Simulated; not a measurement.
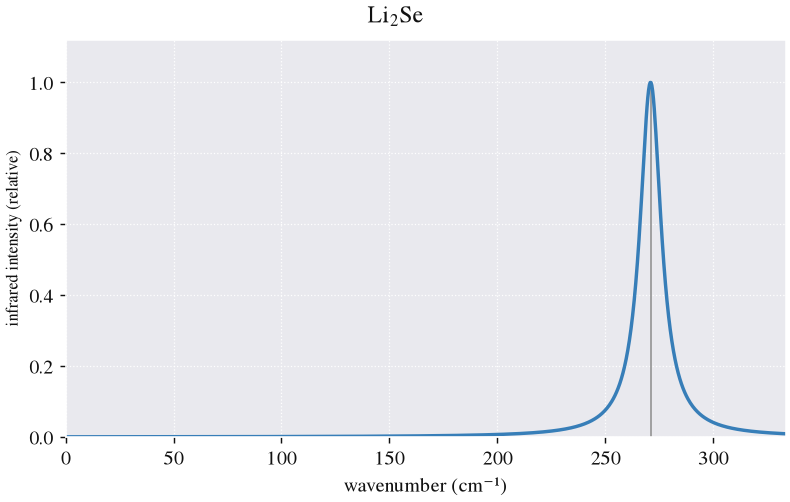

Calculation: infrared-active and silent optical phonons at the zone centre of an insulator with atoms at rest in the given cell, intensity summed over the level, zero macroscopic field, imaginary frequencies are negative; PAW. Level: PBEsol, no spin polarisation.

| setting | value |
| --- | --- |
| wave cutoff | 420 eV |
| k mesh | 8×8×8 |
| occupations | fixed |
| pressure | −1 GPa |

The given structure:
```xyz
3
Lattice="0.0000 3.0024 3.0024 3.0024 0.0000 3.0024 3.0024 3.0024 0.0000" Properties=species:S:1:pos:R:3 pbc="T T T"
Li    1.5012    1.5012    1.5012
Li    4.5036    4.5036    4.5036
Se    0.0000    0.0000    0.0000
```

**Figure.** Infrared spectrum of the zone-centre phonons for Li₂Se, space group Fm-3m (No. 225). Lines are broadened by Lorentzians of 12 cm⁻¹ full width; the spectrum is scaled to its strongest line. These are zero-field (TO) frequencies; inactive modes don't show.

The strongest infrared line is at 270.9 cm⁻¹, the only infrared-active level.

Cost: the PBEsol phonon run behind this needed 1.8 min on one thread of Arm Neoverse N1. The command was `dft run input.yaml --threads 1 --pin off --max-ram 1228MiB --backend cpu --events-out ev --progress --plain --runs-dir out`. The host was shared, so the time is rough. The program was a development build.
